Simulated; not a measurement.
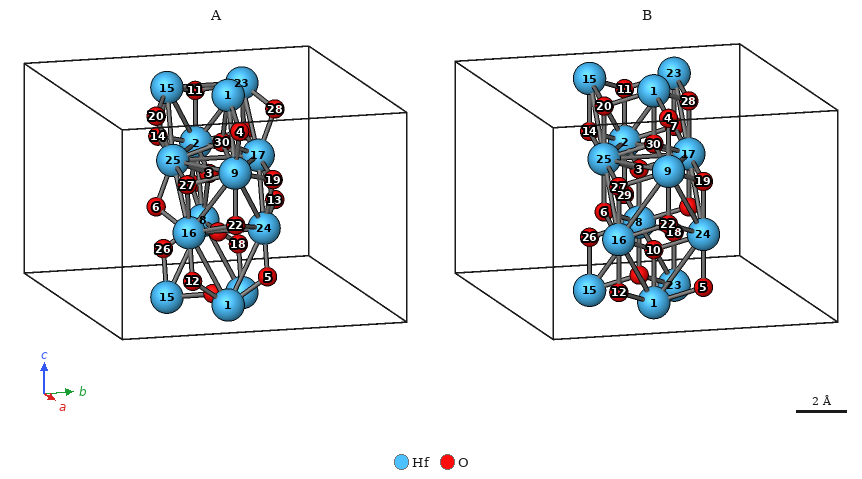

Two geometries of a wire of composition HfO$_{2}$, drawn at one scale. One is the start of a relaxation, the other its converged end. The picture is a ball-and-stick view of the cell of the calculation, with the vacuum cut short, seen slightly off an axis.

Theory: DFT PBEsol, scalar-relativistic, plane waves, PAW. Set-up: plane-wave cutoff 420 eV; k-point mesh 1 × 1 × 4; occupations gaussian; smearing width 0.05 eV; no spin polarisation; cell relaxed at fixed a, b, alpha, beta, gamma; force threshold 0.02 eV/Å; at most 45 steps.

Q: Which geometry has the lower energy?

A: Structure A is the relaxed one. Case: wire along [1 1 1], 30 atoms a period. The energy falls by 18.159 eV per cell of the calculation in 12 accepted moves (14 points after the start). The largest force component goes from 5.4 to 0.0079 eV/Å. The SCF was repeated twice at an unchanged geometry on a basis and grid sized afresh for the cell, which shifted the energy by 15.5 meV per cell of the calculation at most. The largest moves relative to the centre of the atoms, 0.91 Å, are those of O atoms. By element the largest moves are O 0.91 Å, Hf 0.76 Å. Along the periodic axis the drawn cell goes c 8.736 → 8.648 Å (−1.0 %). Among the contacts that change: Hf–O 2.184 → 3.251 Å, Hf–O 2.184 → 3.082 Å, Hf–Hf 3.567 → 3.114 Å, Hf–Hf 3.567 → 3.164 Å. Bonds break, among them: Hf–O (2.18 → 3.08 Å), Hf–O (2.18 → 3.25 Å). Among the angles between lasting bonds that change: Hf–O–Hf 109.5° → 126.4°, Hf–O–Hf 109.5° → 92.6°, Hf–O–Hf 109.5° → 94.4°.

Run time: the PBEsol cell relaxation behind this (30 atoms in its input) took 8 min of wall time on 4 threads of Intel Xeon Platinum 8375C (Ice Lake), with a peak memory of 4.9 GiB. Launch command: `dft run input.yaml --threads 4 --pin off --max-ram 11264MiB --backend cpu --events-out ev --progress --plain --runs-dir out`. The host was shared, so the time is rough. The program was a development build.
